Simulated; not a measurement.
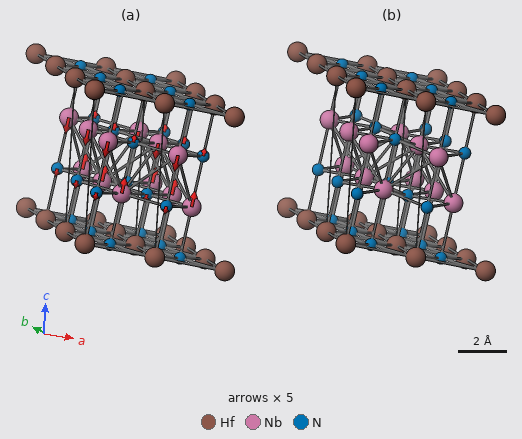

The structure of a crystal of HfNb$_{2}$N$_{3}$ (set up in I4/mmm) before (left) and after (right) a relaxation, at one scale. The red arrows give the displacements (the part carried along by the change of the cell is left out), 5 times their true length.

Style: ball-and-stick. Shown: the cell of the calculation, repeated 2 × 3 × 1 with one cell outlined, slightly off an axis.

Case: superlattice of 1 and 2 planes along [0 0 1].

The calculation used DFT PBE, scalar-relativistic, plane waves, PAW.

Input
```yaml
crystal:
  lattice:
    - [0.0, -3.1562781076, 0.0]
    - [3.1562781076, 0.0, 0.0]
    - [-1.5781390538, 1.5781390538, 6.6954769595]
  atoms:
    - { symbol: Hf, position: [0.0, 0.0, 0.0] }
    - { symbol: Nb, position: [0.6666666667, 0.6666666667, 0.3333333333] }
    - { symbol: "N", position: [0.1666666667, 0.1666666667, 0.3333333333] }
    - { symbol: "N", position: [0.5, 0.5, 0.0] }
    - { symbol: Nb, position: [0.3333333333, 0.3333333333, 0.6666666667] }
    - { symbol: "N", position: [0.8333333333, 0.8333333333, 0.6666666667] }
basis:
  ecutwfc: 420
kpoints:
  mp_grid: { grid: [12, 12, 12] }
hamiltonian:
  xc: pbe
scf:
  occupations: { method: gaussian, width: 0.1 }
output:
  forces: true
  stress: true
  eigenvalues: true
  populations: true
relax:
  adjacent_minimum: "off"
  f_tol: 0.01
  max_steps: 45
  cell: { stress_tol: 0.05 }
```

Command:
```bash
dft run input.yaml --threads 2 --pin off --max-ram 5120MiB --backend cpu --events-out ev --progress --plain --runs-dir out
```

What changed between the two?

The largest moves relative to the cell, 0.15 Å, are those of Nb2 and Nb5. Nb5 goes along [−1 −1 −2]. Largest moves by element: Nb 0.15 Å, N 0.07 Å. Hf stays in place. Cell: a = b 3.156 → 3.153 Å (−0.1 %), c 7.058 → 7.132 Å (+1.1 %), α 102.9° → 102.8°, β 102.9° → 102.8°. Volume +1.0 %. Among the contacts that change: Nb2–Nb5 3.156 → 2.972 Å, N4–Nb5 2.232 → 2.405 Å, Hf1–Nb2 3.156 → 3.279 Å, Hf1–N3 2.232 → 2.183 Å. Among the angles between lasting bonds that change: Nb5–N6–Nb5 180.0° → 168.7°, Hf1–N6–Nb5 90.0° → 95.7°, Nb2–N6–Nb5 90.0° → 84.3°. The space group stays I4/mmm (No. 139). After 7 accepted moves (10 points after the start) the energy has fallen by 28.0 meV per atom. The largest force component goes from 0.96 to 0.0004 eV/Å. Pressure: 0.17 GPa at the start and −0.01 GPa at the end. The line search rejected the trial step at point 2 of the run, counted from 0. At 2 points the geometry stayed and the basis and grid were re-selected for the new cell (energy shift of 0.3 meV per atom at most each time).

Cost: the PBE cell relaxation behind this (6 atoms in its input) took 93 s of wall time on 2 threads of Intel Xeon Platinum 8488C (Sapphire Rapids), with a peak memory of 0.7 GiB. The host was shared, and the program was a development build.
